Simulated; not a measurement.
System: CdTe, space group Cmc2_1 (No. 36).

The given structure:
```xyz
4
Lattice="2.3605 -4.0362 0.0000 2.3605 4.0362 0.0000 0.0000 0.0000 7.6369" Properties=species:S:1:pos:R:3 pbc="T T T"
Te    2.3605    2.5655    4.7717
Te    2.3605   -2.5655    0.9533
Cd    2.3605   -2.8130    3.8198
Cd    2.3605    2.8130    0.0013
```

How it was computed, with an electronic-structure code: plane-wave DFT, no spin polarisation; energies at scaled volumes of the given cell, shape and fractions fixed, counted from the fit's minimum, third-order Birch-Murnaghan fit. Level: PBE.

```json
{"setting": "k mesh", "value": "7×7×4"}
{"setting": "occupations", "value": "Fermi–Dirac"}
{"setting": "smearing width", "value": "0.05 eV"}
{"setting": "potentials", "value": "built-in PAW"}
{"setting": "wave cutoff", "value": "420 eV"}
{"setting": "density cutoff", "value": "1680 eV"}
```

Predict the energy against volume. The volume takes the values 34.20, 34.93, 35.65, 36.38, 37.11, 37.84, 38.56 Å³/atom.

A third-order Birch–Murnaghan fit gives V0 = 36.20 Å³/atom, B0 = 35 GPa and B′ = 4.8. The energy is 13.52 meV/atom at volume 34.20 Å³/atom and 14.90 meV/atom at 38.56 Å³/atom; the lowest computed point is at volume 36.38 Å³/atom (0.09 meV/atom).

| volume (Å³/atom) | energy (meV/atom) |
| --- | --- |
| 34.20 | 13.52 |
| 34.93 | 5.27 |
| 35.65 | 0.94 |
| 36.38 | 0.09 |
| 37.11 | 2.36 |
| 37.84 | 7.40 |
| 38.56 | 14.90 |

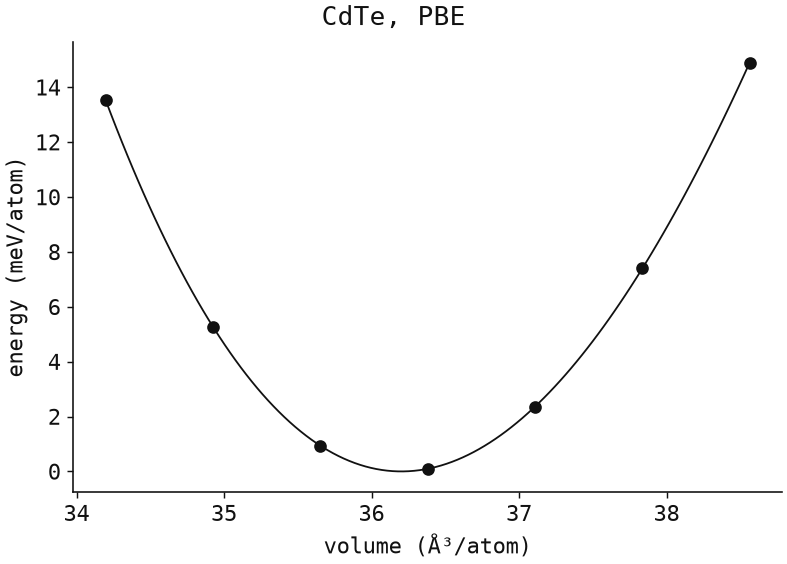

Keep in mind: the atomic fractions, and in a volume scan the shape, are frozen while scaling, which makes layered, chain and framework solids too stiff.

Cost: the PBE equation of state behind this (4 atoms in its input) needed 71 s (wall time) on 2 threads of AMD EPYC 7B13 (Zen 3). The host was shared, and the program was a development build.
